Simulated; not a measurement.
**Run report: Mo₁₀H, geometry relaxation (part 2 of 3)**

Mo₁₀H (slab, 22 atoms in the cell); DFT PBE+D3(BJ), scalar-relativistic, plane waves, PAW; cutoff 600 eV, 4×4×1 k-mesh, Gaussian smearing of 0.1 eV. The structure derives from an entry of the Crystallography Open Database. The run did not end well. The input holds or restrains some coordinates. It belongs to a series of runs on one base structure; here: H2 at a bridge Mo-Mo site, atoms relaxed.

Geometry of the input (Å; fractional positions):
```
6.2840  0.0000  0.0000
0.0000  6.2840  0.0000
0.0000  0.0000  28.4840
Mo 0.2500  0.2500  0.3511
Mo 0.2500  0.7500  0.3511
Mo 0.7500  0.2500  0.3511
Mo 0.7500  0.7500  0.3511
Mo 0.0000  0.0000  0.4062
Mo 0.0000  0.5000  0.4062
Mo 0.5000  0.0000  0.4062
Mo 0.5000  0.5000  0.4062
Mo 0.2500  0.2500  0.4614
Mo 0.2500  0.7500  0.4614
Mo 0.7500  0.2500  0.4614
Mo 0.7500  0.7500  0.4614
Mo 0.0000  0.0000  0.5165
Mo 0.0000  0.5000  0.5165
Mo 0.5000  0.0000  0.5165
Mo 0.5000  0.5000  0.5165
Mo 0.2500  0.2500  0.5717
Mo 0.2500  0.7500  0.5717
Mo 0.7500  0.2500  0.5717
Mo 0.7500  0.7500  0.5717
H  0.0000  0.2500  0.6489
H  0.8842  0.2789  0.6489
```

## What the program printed, continued
```
relax step  12: F+E_penalty+E_count = -99146.40069904 eV  Δ(F+E_penalty+E_count) = -3.073e-2 eV  max|allowed force component| = 1.294e-1 eV/Å  Δτ_max = 0.1950 Å  (6 SCF iters, dr2 threshold 1.65e-5 eV, accepted)
efield: sawtooth ramp at fractional position 0.9800 (handed on by an earlier solve), width 0.0400; the density the first Hamiltonian is built on has a dipole p = -0.006 e·Å; the dipole correction subtracts the counter field D = -1.01e-3 V/Å, which shifts the + side's vacuum level by +0.03 eV against the − side's; the planar-averaged density in the ramp window peaks in size at 3.0e-7 e/Å³
preconditioner: auto → LDOS  [metal: Δε(μ)=0.013 eV  Ē_g=3.761 eV  σ=0.100 eV  W_gap=0.08  n_scr=174 (ndim 8)  ℏωp=12.2 eV  f_vac=0.639  D(μ)=22.06/eV (n_scr^D=120)  β→1.0]
SCF 13 converged in 6 iterations: F = -99146.432960 eV  dr2 = 7.70e-6
relax step  13: F+E_penalty+E_count = -99146.43295977 eV  Δ(F+E_penalty+E_count) = -3.226e-2 eV  max|allowed force component| = 2.396e-1 eV/Å  Δτ_max = 0.1952 Å  (6 SCF iters, dr2 threshold 1.13e-5 eV, accepted)
SCF iter   1: F=—  HF=-99146.579937 eV  |F-HF|=—  |Δ(HF+E_count)|=         —  Δρ=3.80e-3  dr2=2.35e-1  ethr=5.36e-4  p=-0.027 e·Å  D=-4.41e-3 V/Å  ΔV_dip=0.13 eV  dr2_dipole=3.22e-2  V_vac-E_F(+/−)=4.10/3.97 eV  ⟨swp⟩=3.1  Hψ=3635  notcnv=0  defer=30
efield: sawtooth ramp at fractional position 0.9800 (handed on by an earlier solve), width 0.0400; the density the first Hamiltonian is built on has a dipole p = -0.027 e·Å; the dipole correction subtracts the counter field D = -4.41e-3 V/Å, which shifts the + side's vacuum level by +0.13 eV against the − side's; the planar-averaged density in the ramp window peaks in size at 1.7e-7 e/Å³
preconditioner: auto → LDOS  [metal: Δε(μ)=0.025 eV  Ē_g=3.757 eV  σ=0.100 eV  W_gap=0.14  n_scr=174 (ndim 8)  ℏωp=12.2 eV  f_vac=0.640  D(μ)=21.53/eV (n_scr^D=120)  β→1.0]
SCF iter   2: F=—  HF=-99146.547009 eV  |F-HF|=—  |Δ(HF+E_count)|=   3.29e-2  Δρ=1.23e-3  dr2=3.64e-2  ethr=8.32e-5  p=-0.053 e·Å  D=-8.60e-3 V/Å  ΔV_dip=0.25 eV  dr2_dipole=1.70e-3  V_vac-E_F(+/−)=4.21/3.97 eV  ⟨swp⟩=3.0  Hψ=2640  notcnv=0  defer=53
SCF iter   3: F=—  HF=-99146.546528 eV  |F-HF|=—  |Δ(HF+E_count)|=   4.80e-4  Δρ=5.83e-4  dr2=1.02e-2  ethr=1.29e-5  p=-0.051 e·Å  D=-8.20e-3 V/Å  ΔV_dip=0.23 eV  dr2_dipole=1.81e-5  V_vac-E_F(+/−)=4.20/3.97 eV  ⟨swp⟩=3.0  Hψ=3189  notcnv=0  defer=53
SCF iter   4: F=—  HF=-99146.544770 eV  |F-HF|=—  |Δ(HF+E_count)|=   1.76e-3  Δρ=1.18e-4  dr2=2.97e-4  ethr=3.62e-6  p=-0.053 e·Å  D=-8.49e-3 V/Å  ΔV_dip=0.24 eV  dr2_dipole=1.71e-5  V_vac-E_F(+/−)=4.21/3.97 eV  ⟨swp⟩=2.5  Hψ=2613  notcnv=0  defer=42
SCF iter   5: F=—  HF=-99146.544801 eV  |F-HF|=—  |Δ(HF+E_count)|=   3.06e-5  Δρ=5.48e-5  dr2=8.40e-5  ethr=1.05e-7  p=-0.054 e·Å  D=-8.65e-3 V/Å  ΔV_dip=0.25 eV  dr2_dipole=1.70e-6  V_vac-E_F(+/−)=4.21/3.97 eV  ⟨swp⟩=2.9  Hψ=3213  notcnv=0  defer=37
SCF iter   6: F=-99146.544795 eV  HF=-99146.544803 eV  |F-HF|=8.37e-6  |Δ(HF+E_count)|=   2.55e-6  Δρ=1.61e-5  dr2=1.01e-5  ethr=1.39e-8  p=-0.054 e·Å  D=-8.70e-3 V/Å  ΔV_dip=0.25 eV  dr2_dipole=1.68e-6  V_vac-E_F(+/−)=4.22/3.97 eV  ⟨swp⟩=14.3  Hψ=7991  notcnv=0
SCF 14 converged in 6 iterations: F = -99146.544795 eV  dr2 = 1.01e-5
relax step  14: F+E_penalty+E_count = -99146.54479487 eV  Δ(F+E_penalty+E_count) = -1.118e-1 eV  max|allowed force component| = 4.559e-1 eV/Å  Δτ_max = 0.1964 Å  (6 SCF iters, dr2 threshold 3.91e-5 eV, accepted)
SCF iter   1: F=—  HF=-99146.640302 eV  |F-HF|=—  |Δ(HF+E_count)|=         —  Δρ=3.47e-3  dr2=1.55e-1  ethr=1.01e-3  p=-0.054 e·Å  D=-8.70e-3 V/Å  ΔV_dip=0.25 eV  dr2_dipole=2.53e-3  V_vac-E_F(+/−)=4.21/3.97 eV  ⟨swp⟩=3.7  Hψ=3243  notcnv=0  defer=160
efield: sawtooth ramp at fractional position 0.9800 (handed on by an earlier solve), width 0.0400; the density the first Hamiltonian is built on has a dipole p = -0.054 e·Å; the dipole correction subtracts the counter field D = -8.70e-3 V/Å, which shifts the + side's vacuum level by +0.25 eV against the − side's; the planar-averaged density in the ramp window peaks in size at 1.7e-7 e/Å³
preconditioner: auto → LDOS  [metal: Δε(μ)=0.035 eV  Ē_g=3.758 eV  σ=0.100 eV  W_gap=0.20  n_scr=174 (ndim 8)  ℏωp=12.2 eV  f_vac=0.641  D(μ)=21.25/eV (n_scr^D=120)  β→1.0]
SCF iter   2: F=—  HF=-99146.616693 eV  |F-HF|=—  |Δ(HF+E_count)|=   2.36e-2  Δρ=1.23e-3  dr2=3.69e-2  ethr=5.50e-5  p=-0.059 e·Å  D=-9.47e-3 V/Å  ΔV_dip=0.27 eV  dr2_dipole=9.57e-4  V_vac-E_F(+/−)=4.24/3.97 eV  ⟨swp⟩=3.0  Hψ=2638  notcnv=0  defer=162
SCF iter   3: F=—  HF=-99146.615337 eV  |F-HF|=—  |Δ(HF+E_count)|=   1.36e-3  Δρ=5.08e-4  dr2=7.16e-3  ethr=1.31e-5  p=-0.058 e·Å  D=-9.35e-3 V/Å  ΔV_dip=0.27 eV  dr2_dipole=9.90e-5  V_vac-E_F(+/−)=4.23/3.97 eV  ⟨swp⟩=3.0  Hψ=2912  notcnv=0  defer=162
SCF iter   4: F=—  HF=-99146.614273 eV  |F-HF|=—  |Δ(HF+E_count)|=   1.06e-3  Δρ=1.21e-4  dr2=2.10e-4  ethr=2.54e-6  p=-0.059 e·Å  D=-9.46e-3 V/Å  ΔV_dip=0.27 eV  dr2_dipole=3.74e-7  V_vac-E_F(+/−)=4.24/3.97 eV  ⟨swp⟩=2.8  Hψ=2720  notcnv=0  defer=162
```

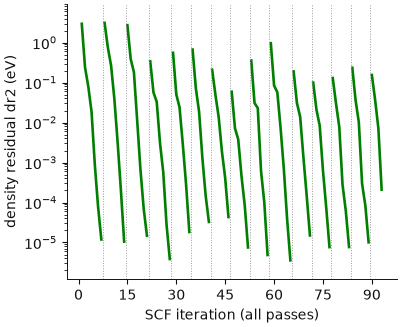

Fig. 1: Convergence of the self-consistent field: density residual dr2 against the SCF iteration. Dotted lines part the SCF passes that the log prints in full.

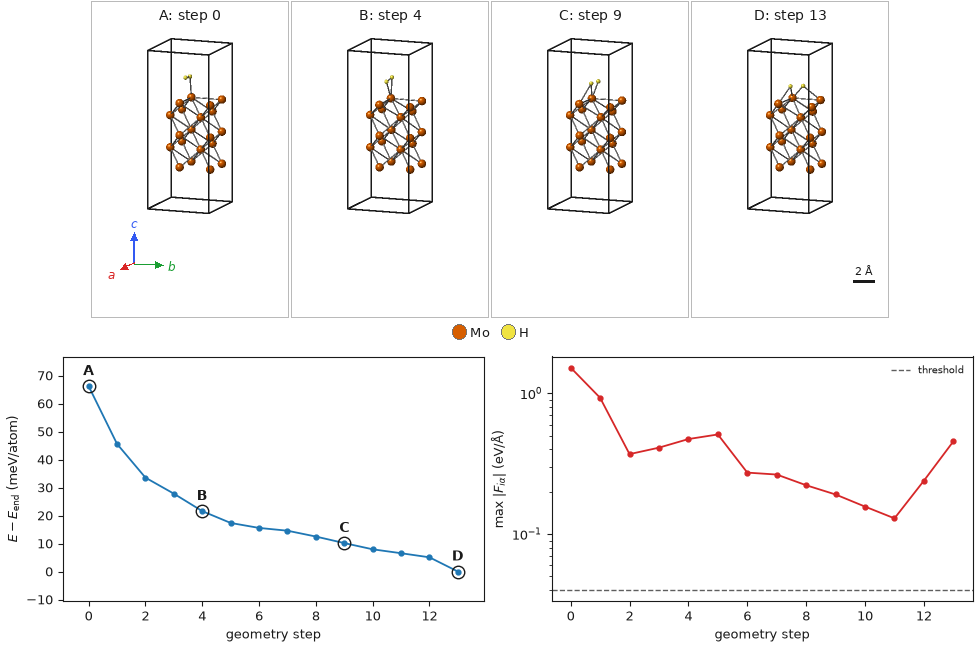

Fig. 2: Frames of the restrained relaxation (ball-and-stick view of the cell of the calculation, with the vacuum cut short (origin shifted), seen slightly off an axis) above the curves, on which the letters mark them (the first geometry is step 0 here and step 1 in the log).

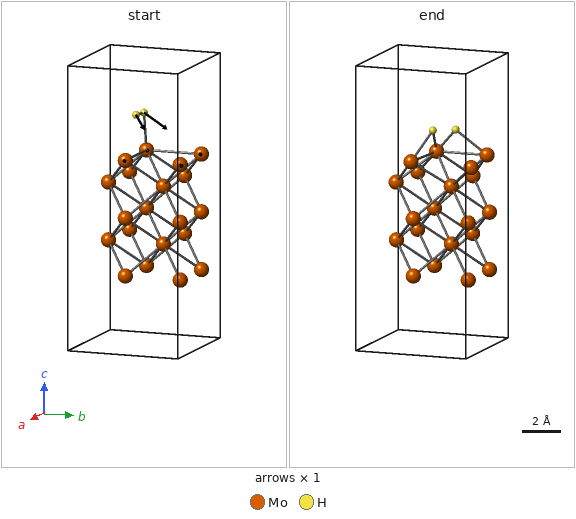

Fig. 3: Before (left) and after (right) the restrained relaxation, at one scale (ball-and-stick view of the cell of the calculation, with the vacuum cut short (origin shifted), seen slightly off an axis). The black arrows give the displacements, at true length. The run was cut off at its time limit before the relaxation converged, so the last structure is only a point on the way. Over 13 geometry steps the energy falls by 66.2 meV per atom. The largest force component left free by the constraints goes from 1.5 to 0.46 eV/Å. H22 moves most: 1.56 Å. By element the largest moves are H 1.56 Å, Mo 0.31 Å. The cell stays as it was. Distances before and after: Mo20–H22 3.784 → 2.174 Å, Mo19–H21 2.703 → 1.795 Å, Mo19–H22 2.363 → 1.806 Å, H21–H22 0.750 → 1.294 Å. New near contacts form: Mo19–H21 (2.70 → 1.80 Å), Mo19–H22 (2.36 → 1.81 Å). Near contacts open: H21–H22 (0.75 → 1.29 Å). Among the angles that change: Mo17–Mo18–Mo20 90.0° → 104.5°, Mo18–Mo17–Mo19 90.0° → 103.5°, Mo13–Mo18–Mo20 125.3° → 137.3°. (Atoms are counted from 1 in the order of the input.)

## Trajectory as extended XYZ (Å, eV, eV/Å), 14 frames, from step=1 to step=14
```
22
Lattice="6.2840 0.0000 0.0000 0.0000 6.2840 0.0000 0.0000 0.0000 28.4840" Properties=species:S:1:pos:R:3:forces:R:3 step=1 energy=-99145.08829
Mo    1.5710    1.5710   10.0000    0.0530  -0.0046   1.4037
Mo    1.5710    4.7130   10.0000    0.0329   0.0004   1.3851
Mo    4.7130    1.5710   10.0000   -0.0491  -0.0026   1.4186
Mo    4.7130    4.7130   10.0000   -0.0331   0.0057   1.3924
Mo    0.0000    0.0000   11.5710    0.0032  -0.0064  -1.1570
Mo    0.0000    3.1420   11.5710    0.0036   0.0059  -1.1541
Mo    3.1420    0.0000   11.5710   -0.0026  -0.0082  -1.2202
Mo    3.1420    3.1420   11.5710   -0.0022   0.0063  -1.2091
Mo    1.5710    1.5710   13.1420   -0.0200   0.0042   0.0020
Mo    1.5710    4.7130   13.1420   -0.0355  -0.0038  -0.0133
Mo    4.7130    1.5710   13.1420   -0.0098  -0.0009  -0.0052
Mo    4.7130    4.7130   13.1420    0.0442   0.0005   0.0177
Mo    0.0000    0.0000   14.7130    0.0418   0.0106   1.0944
Mo    0.0000    3.1420   14.7130    0.0222  -0.0124   1.1343
Mo    3.1420    0.0000   14.7130   -0.0541  -0.0713   1.2527
Mo    3.1420    3.1420   14.7130   -0.0274   0.0794   1.2133
Mo    1.5710    1.5710   16.2840    0.1783  -0.0326  -1.5230
Mo    1.5710    4.7130   16.2840    0.1512   0.0191  -1.3795
Mo    4.7130    1.5710   16.2840    0.2301  -0.0161  -1.0708
Mo    4.7130    4.7130   16.2840   -0.2059   0.0082  -1.4367
H     0.0000    1.5710   18.4840    0.5340  -0.2707  -0.2727
H     5.5563    1.7524   18.4840   -0.8546   0.2894   0.1300
22
Lattice="6.2840 0.0000 0.0000 0.0000 6.2840 0.0000 0.0000 0.0000 28.4840" Properties=species:S:1:pos:R:3:forces:R:3 step=2 energy=-99145.54209
Mo    1.5710    1.5710   10.0000    0.0408  -0.0031   1.2604
Mo    1.5710    4.7130   10.0000    0.0191   0.0010   1.2473
Mo    4.7130    1.5710   10.0000   -0.0305  -0.0052   1.2342
Mo    4.7130    4.7130   10.0000    0.0177   0.0058   1.2564
Mo    0.0000    0.0000   11.5710   -0.0021  -0.0107  -0.5950
Mo    0.0000    3.1420   11.5710   -0.0036   0.0108  -0.5840
Mo    3.1420    0.0000   11.5710   -0.0185  -0.0090  -0.6198
Mo    3.1420    3.1420   11.5710   -0.0167   0.0082  -0.6132
Mo    1.5718    1.5718   13.1625    0.0392  -0.0087  -0.6911
Mo    1.5697    4.7122   13.1607    0.0438   0.0009  -0.7912
Mo    4.7125    1.5708   13.1629    0.0244   0.0022  -0.6031
Mo    4.7184    4.7131   13.1638   -0.0561  -0.0004  -0.6610
Mo    0.0062    0.0000   14.7798   -0.0336  -0.0175  -0.5788
Mo    0.0044    3.1413   14.7854   -0.0296   0.0202  -0.6209
Mo    3.1455   -0.0025   14.7907    0.0668   0.0827  -0.8028
Mo    3.1480    3.1448   14.7882    0.0554  -0.0804  -0.7426
Mo    1.6001    1.5664   16.0915   -0.0461   0.0004   0.9295
Mo    1.5926    4.7154   16.1130   -0.0399   0.0020   0.6831
Mo    4.7510    1.5684   16.1607    0.2433   0.0115   0.5529
Mo    4.6882    4.7147   16.1048    0.0398  -0.0129   0.8872
H    -0.0429    1.5499   18.4197   -0.3198  -0.0264  -0.2213
H     5.5050    1.7783   18.5006    0.0066   0.0285   0.0771
22
Lattice="6.2840 0.0000 0.0000 0.0000 6.2840 0.0000 0.0000 0.0000 28.4840" Properties=species:S:1:pos:R:3:forces:R:3 step=3 energy=-99145.80689
Mo    1.5710    1.5710   10.0000    0.0456  -0.0026   1.0987
Mo    1.5710    4.7130   10.0000    0.0003   0.0003   1.0789
Mo    4.7130    1.5710   10.0000   -0.0307  -0.0056   1.1015
Mo    4.7130    4.7130   10.0000    0.0342   0.0076   1.1021
Mo    0.0000    0.0000   11.5710    0.0202  -0.0133  -1.0926
Mo    0.0000    3.1420   11.5710    0.0209   0.0113  -1.0877
Mo    3.1420    0.0000   11.5710    0.0199   0.0079  -1.1245
Mo    3.1420    3.1420   11.5710    0.0195  -0.0110  -1.1071
Mo    1.5772    1.5711   13.1031    0.0193  -0.0029  -0.0939
Mo    1.5793    4.7124   13.0951    0.0006   0.0004  -0.0906
Mo    4.7221    1.5711   13.1057    0.0133  -0.0008  -0.0653
Mo    4.7189    4.7128   13.1054    0.0064  -0.0003  -0.0810
Mo    0.0174   -0.0059   14.7186    0.0129   0.0577   0.1174
Mo    0.0167    3.1472   14.7220   -0.0065  -0.0607   0.1211
Mo    3.1595    0.0044   14.7245   -0.0343  -0.0635   0.0156
Mo    3.1607    3.1378   14.7244   -0.0240   0.0695   0.0183
Mo    1.6073    1.5658   16.0967   -0.0373  -0.0245   0.0807
Mo    1.6080    4.7161   16.1034    0.0192   0.0113   0.0384
Mo    4.7800    1.5692   16.1482    0.3699   0.0325   0.2726
Mo    4.6957    4.7138   16.1083   -0.0899  -0.0077   0.0507
H    -0.1985    1.5319   18.3042   -0.2551  -0.0444  -0.3273
H     5.3767    1.8020   18.4864   -0.1239   0.0388  -0.0291
22
Lattice="6.2840 0.0000 0.0000 0.0000 6.2840 0.0000 0.0000 0.0000 28.4840" Properties=species:S:1:pos:R:3:forces:R:3 step=4 energy=-99145.93284
Mo    1.5710    1.5710   10.0000    0.0484   0.0008   1.0823
Mo    1.5710    4.7130   10.0000   -0.0167  -0.0011   1.0627
Mo    4.7130    1.5710   10.0000   -0.0238  -0.0055   1.0915
Mo    4.7130    4.7130   10.0000    0.0585   0.0092   1.0958
Mo    0.0000    0.0000   11.5710    0.0303  -0.0203  -1.0935
Mo    0.0000    3.1420   11.5710    0.0337   0.0172  -1.0933
Mo    3.1420    0.0000   11.5710    0.0343   0.0095  -1.1261
Mo    3.1420    3.1420   11.5710    0.0329  -0.0144  -1.1004
Mo    1.5806    1.5709   13.0963    0.0181  -0.0012   0.0915
Mo    1.5829    4.7127   13.0885    0.0065   0.0010   0.0676
Mo    4.7270    1.5714   13.1005    0.0051  -0.0033   0.1028
Mo    4.7212    4.7128   13.1003    0.0057   0.0013   0.0834
Mo    0.0231   -0.0049   14.7282    0.0441   0.0433   0.0537
Mo    0.0232    3.1468   14.7316    0.0001  -0.0579   0.0777
Mo    3.1690    0.0102   14.7323   -0.0862  -0.1507  -0.0110
Mo    3.1690    3.1328   14.7326   -0.0617   0.1582  -0.0217
Mo    1.6124    1.5642   16.1128   -0.0738  -0.0443  -0.0095
Mo    1.6178    4.7175   16.1108    0.0557   0.0196  -0.0501
Mo    4.8152    1.5719   16.1822    0.4112   0.0671   0.2834
Mo    4.6943    4.7134   16.1205   -0.1291  -0.0089  -0.0355
H    -0.3206    1.5133   18.1532   -0.1958  -0.0420  -0.3475
H     5.2916    1.8177   18.4460   -0.1979   0.0223  -0.2019
22
Lattice="6.2840 0.0000 0.0000 0.0000 6.2840 0.0000 0.0000 0.0000 28.4840" Properties=species:S:1:pos:R:3:forces:R:3 step=5 energy=-99146.06997
Mo    1.5710    1.5710   10.0000    0.0495   0.0058   1.0928
Mo    1.5710    4.7130   10.0000   -0.0295  -0.0037   1.0684
Mo    4.7130    1.5710   10.0000   -0.0141  -0.0048   1.1082
Mo    4.7130    4.7130   10.0000    0.0794   0.0111   1.1114
Mo    0.0000    0.0000   11.5710    0.0321  -0.0194  -1.0811
Mo    0.0000    3.1420   11.5710    0.0388   0.0166  -1.0862
Mo    3.1420    0.0000   11.5710    0.0476   0.0144  -1.1191
Mo    3.1420    3.1420   11.5710    0.0466  -0.0212  -1.0833
Mo    1.5837    1.5708   13.0970    0.0109   0.0005   0.1498
Mo    1.5857    4.7131   13.0867    0.0061   0.0027   0.1212
Mo    4.7304    1.5717   13.1034    0.0010  -0.0036   0.1268
Mo    4.7231    4.7129   13.1012    0.0040   0.0020   0.1341
Mo    0.0284   -0.0051   14.7343    0.0628   0.0348   0.0120
Mo    0.0294    3.1482   14.7382   -0.0150  -0.0712   0.0536
Mo    3.1747    0.0122   14.7374   -0.1028  -0.1765  -0.0262
Mo    3.1732    3.1324   14.7375   -0.0684   0.1858  -0.0388
Mo    1.6141    1.5616   16.1227   -0.1320  -0.0654  -0.0149
Mo    1.6265    4.7197   16.1157    0.1011   0.0305  -0.0999
Mo    4.8535    1.5772   16.2133    0.2902   0.1055   0.1306
Mo    4.6896    4.7132   16.1282   -0.1610  -0.0164  -0.0489
H    -0.4378    1.5012   17.9978    0.2251  -0.1546  -0.2738
H     5.1911    1.8208   18.3320   -0.4733   0.1273  -0.2355
```

The PBE+D3(BJ) relaxation behind this (22 atoms in its input) was stopped at its time limit after 81 min of wall time on 4 threads of Arm Neoverse N1, with a peak memory of 6.2 GiB. Launch command: `dft run input.yaml --threads 4 --pin off --max-ram 8847MiB --backend cpu --events-out ev --progress --plain --runs-dir out`. The host was shared, and the program was a development build.
